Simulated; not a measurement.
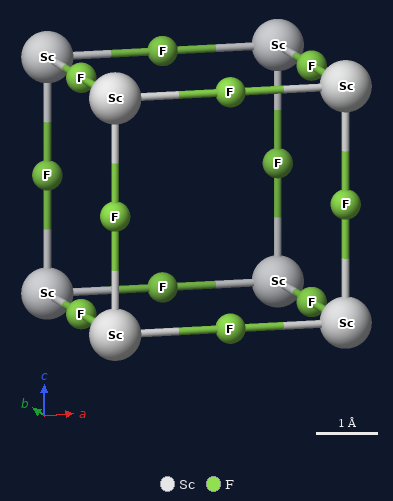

Phonons of a crystal of ScF3, at the zone centre. A ball-and-stick model of the cell of the calculation, seen slightly off an axis.

Level of theory: DFT LDA, scalar-relativistic, plane waves, PAW.

Input file:
```yaml
crystal:
  lattice:
    - [3.9728937079, 0.0, 0.0]
    - [0.0, 3.9728937079, 0.0]
    - [0.0, 0.0, 3.9728937079]
  atoms:
    - { symbol: Sc, position: [0.0, 0.0, 0.0] }
    - { symbol: F, position: [0.5, 0.0, 0.0] }
    - { symbol: F, position: [0.0, 0.5, 0.0] }
    - { symbol: F, position: [0.0, 0.0, 0.5] }
basis:
  ecutwfc: 420
kpoints:
  mp_grid: { grid: [6, 6, 6] }
hamiltonian:
  xc: lda
scf:
  occupations: { method: fixed }
output:
  eigenvalues: true
phonons:
  method: dfpt
  dielectric: true
  rigid_motions: translations
  eigenvectors: true
```

Command:
```bash
dft run input.yaml --threads 1 --pin off --max-ram 3072MiB --backend cpu --events-out ev --progress --plain --runs-dir out
```

Frequencies are those without the non-analytic (LO–TO) term.

**List the optical modes.**

The calculation's cell holds 4 atoms, so there are 9 optical modes, in 3 levels. The optical modes span T₂u + 2T₁u. No level is unstable.

```
level  symmetry  frequency (cm⁻¹)         activity
    1       T₂u               124           silent
    2       T₁u               187  infrared-active
    3       T₁u               488  infrared-active
```

The modes drawn as arrows (one member of each degenerate set):

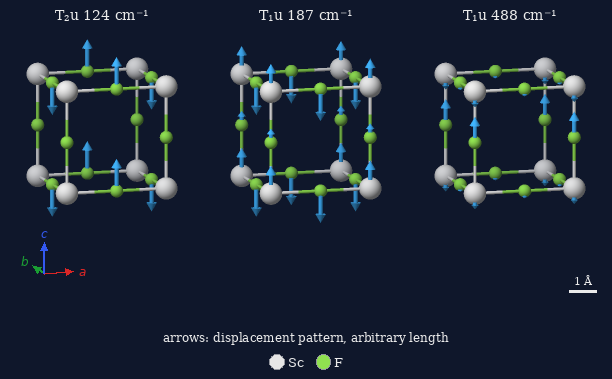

A run of the LDA phonon calculation behind this needed 58 s of wall time on one thread of Arm Neoverse V1, with a peak memory of 0.63 GiB. The host was shared, and the program was a development build.
